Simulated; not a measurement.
A series of calculations on SiO2

## 1. Vibrations

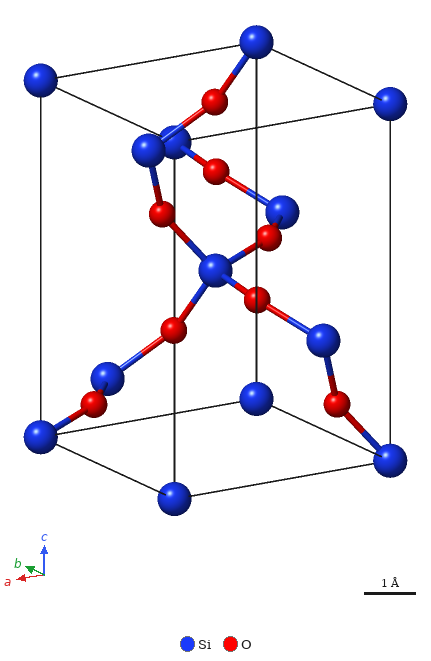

Phonons of a crystal of SiO2, space group I-42d (No. 122), at the zone centre. A ball-and-stick model of the conventional cell (2 times the calculation's cell), seen from a free direction. Lengths and directions refer to the drawn axes.

Method: DFT PBE, scalar-relativistic, plane waves, PAW.

Input file:
```yaml
crystal:
  lattice:
    - [-2.5148829752, 2.5148829752, 3.6880260001]
    - [2.5148829752, -2.5148829752, 3.6880260001]
    - [2.5148829752, 2.5148829752, -3.6880260001]
  atoms:
    - { symbol: Si, position: [0.0, 0.0, 0.0] }
    - { symbol: Si, position: [0.75, 0.25, 0.5] }
    - { symbol: O, position: [0.966651206, 0.625, 0.841651206] }
    - { symbol: O, position: [0.375, 0.216651206, 0.341651206] }
    - { symbol: O, position: [0.783348794, 0.125, 0.158348794] }
    - { symbol: O, position: [0.875, 0.033348794, 0.658348794] }
basis:
  ecutwfc: 420
kpoints:
  mp_grid: { grid: [6, 6, 6] }
hamiltonian:
  xc: pbe
scf:
  occupations: { method: fixed }
output:
  eigenvalues: true
phonons:
  method: dfpt
  dielectric: true
  rigid_motions: translations
  eigenvectors: true
```

Run as
```bash
dft run input.yaml --threads 2 --pin off --max-ram 7168MiB --backend cpu --events-out ev --progress --plain --runs-dir out
```

Frequencies are those without the non-analytic (LO–TO) term.

List the optical modes.

Answer. The calculation's cell holds 6 atoms, so there are 15 optical modes, in 11 levels. The optical modes span 4E + A₁ + 2A₂ + 2B₁ + 2B₂. No level is unstable.

| level | symmetry | frequency (cm⁻¹) | activity |
| --- | --- | --- | --- |
| 1 | E | 128 | infrared- and Raman-active |
| 2 | A₁ | 300 | Raman-active |
| 3 | A₂ | 353 | silent |
| 4 | B₁ | 405 | Raman-active |
| 5 | B₂ | 419 | infrared- and Raman-active |
| 6 | E | 441 | infrared- and Raman-active |
| 7 | B₁ | 739 | Raman-active |
| 8 | E | 751 | infrared- and Raman-active |
| 9 | B₂ | 1035 | infrared- and Raman-active |
| 10 | E | 1043 | infrared- and Raman-active |
| 11 | A₂ | 1093 | silent |

The displacement patterns (one member of each degenerate set), 6 of the levels:

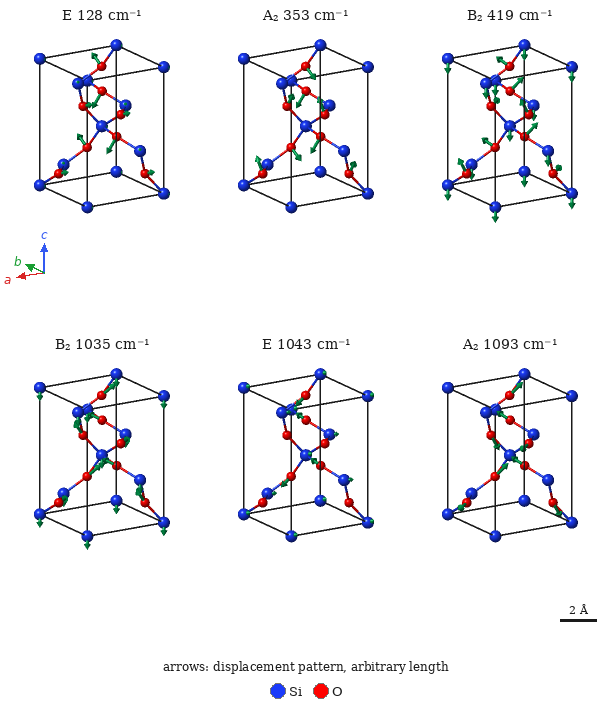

## 2. One mode

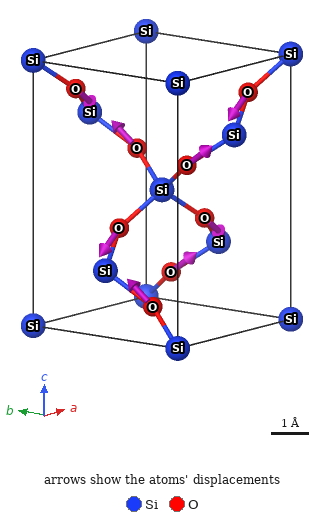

One vibrational mode of crystalline SiO$_{2}$ at 0.98 times its rest volume at the zone centre. The purple arrows give the relative displacements of the atoms. A ball-and-stick model of the conventional cell (2 times the calculation's cell), seen from a free direction. Lengths and directions refer to the drawn axes.

Level of theory: DFT PBE, scalar-relativistic, plane waves, PAW.

Input
```yaml
crystal:
  lattice:
    - [-2.492459294, 2.492459294, 3.6795902803]
    - [2.492459294, -2.492459294, 3.6795902803]
    - [2.492459294, 2.492459294, -3.6795902803]
  atoms:
    - { symbol: Si, position: [0.0, 0.0, 0.0] }
    - { symbol: Si, position: [0.75, 0.25, 0.5] }
    - { symbol: O, position: [0.97409449, 0.625, 0.84909449] }
    - { symbol: O, position: [0.375, 0.22409449, 0.34909449] }
    - { symbol: O, position: [0.77590551, 0.125, 0.15090551] }
    - { symbol: O, position: [0.875, 0.02590551, 0.65090551] }
basis:
  ecutwfc: 420
kpoints:
  mp_grid: { grid: [6, 6, 6] }
hamiltonian:
  xc: pbe
scf:
  occupations: { method: fixed }
output:
  eigenvalues: true
phonons:
  method: dfpt
  dielectric: true
  rigid_motions: translations
  eigenvectors: true
```

Run as
```bash
dft run input.yaml --threads 2 --pin off --max-ram 7168MiB --backend cpu --events-out ev --progress --plain --runs-dir out
```

Frequencies are those without the non-analytic (LO–TO) term.

Describe the mode and give its frequency.

Answer. This is the A₂ mode at 32.6 THz, the highest optical level, silent by symmetry (neither infrared- nor Raman-active). The Si atoms stay at rest; atoms of one kind move against one another, with no net shift of their sublattice; of the bonds it mainly stretches O–Si, some lengthening while others shorten.

## 3. One mode

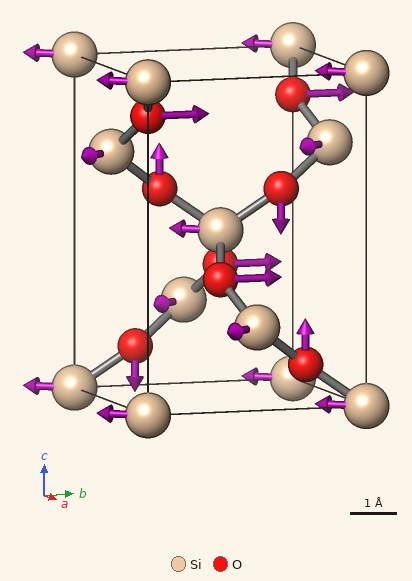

One vibrational mode of a crystal of SiO$_{2}$ at 1.02 times its rest volume at the zone centre. Displacements are drawn as purple arrows; their common scale and sign are arbitrary. A ball-and-stick model of the conventional cell (2 times the calculation's cell), seen slightly off an axis. Lengths and directions refer to the drawn axes.

Level of theory: DFT PBE, scalar-relativistic, plane waves, PAW.

Input file:
```yaml
crystal:
  lattice:
    - [-2.5370362323, 2.5370362323, 3.6963779298]
    - [2.5370362323, -2.5370362323, 3.6963779298]
    - [2.5370362323, 2.5370362323, -3.6963779298]
  atoms:
    - { symbol: Si, position: [0.0, 0.0, 0.0] }
    - { symbol: Si, position: [0.75, 0.25, 0.5] }
    - { symbol: O, position: [0.9588394113, 0.625, 0.8338394113] }
    - { symbol: O, position: [0.375, 0.2088394113, 0.3338394113] }
    - { symbol: O, position: [0.7911605887, 0.125, 0.1661605887] }
    - { symbol: O, position: [0.875, 0.0411605887, 0.6661605887] }
basis:
  ecutwfc: 420
kpoints:
  mp_grid: { grid: [6, 6, 6] }
hamiltonian:
  xc: pbe
scf:
  occupations: { method: fixed }
output:
  eigenvalues: true
phonons:
  method: dfpt
  dielectric: true
  rigid_motions: translations
  eigenvectors: true
```

Run as
```bash
dft run input.yaml --threads 2 --pin off --max-ram 7168MiB --backend cpu --events-out ev --progress --plain --runs-dir out
```

Frequencies are those without the non-analytic (LO–TO) term.

Give the symmetry, activity and frequency of this mode.

Answer. This is the E mode (doubly degenerate; one member of the set is drawn) at 54.2 meV, optical level 6 of 11, counted from below, infrared- and Raman-active by symmetry. It mainly bends the O–Si bonds; the kinetic energy is shared as O 61 %, Si 39 %. Its infrared intensity is 15 (D/Å)²/amu for the set.

Run times: 3 timed runs behind this (PBE phonon) took 80 s to 1.7 min of wall time each, on 2 threads of AMD EPYC 7B13 (Zen 3) or Arm Neoverse V2. The hosts were shared with other jobs. The program was a development build.
